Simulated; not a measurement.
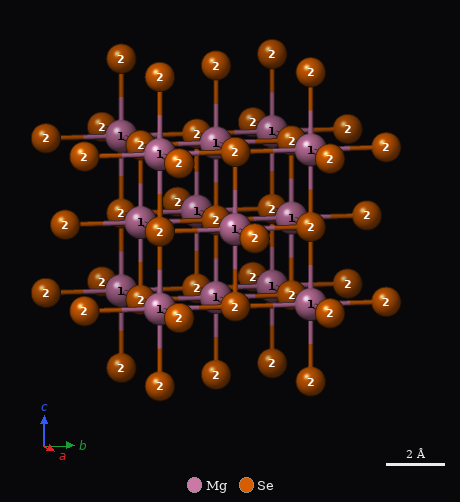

The starting point is a symmetric starting cell of MgSe. Style: ball-and-stick. Shown: the conventional cell (4 times the calculation's cell), slightly off an axis. Lengths and directions refer to the drawn axes.

Method: DFT PBE, scalar-relativistic, plane waves, PAW. Set-up: plane-wave cutoff 420 eV; k-point mesh 8 × 8 × 8; occupations gaussian; smearing width 0.02 eV; no spin polarisation.

Change: The cell is strained by +14.7 % along [1 1 1] and −3.3 % across it (volume +7.2 %), the atoms keeping their fractional coordinates. No relaxation follows. The starting cell wasn't computed here and needn't be at equilibrium, so the pressure needn't be due to the change alone.

> What does the calculation give for the changed structure?

The pressure is −1.9 GPa (not all of it need come from the change, since the unchanged cell can be under pressure at this level too). The principal stresses (compression positive) are −12.8 GPa along [1 1 1] and 3.6 GPa across it. All forces vanish by symmetry. Among the bonded contacts that change: Mg–Se 2.726 → 2.808 Å. The space group (tolerance 0.01 Å) goes from Fm-3m (No. 225) to R-3m (No. 166).

Drawn alike, the variant:

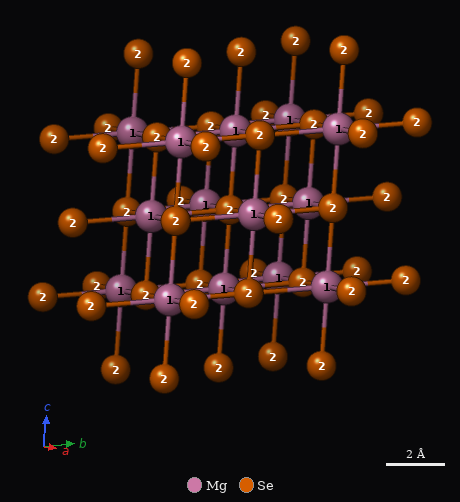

Cost: the PBE single point behind this (2 atoms in its input) took 5.1 s (wall time) on one thread (processor not recorded). Launch command: `dft run input.yaml --threads 1 --pin off --max-ram 1331MiB --backend cpu --events-out ev --progress --plain --runs-dir out`. The program was a development build.
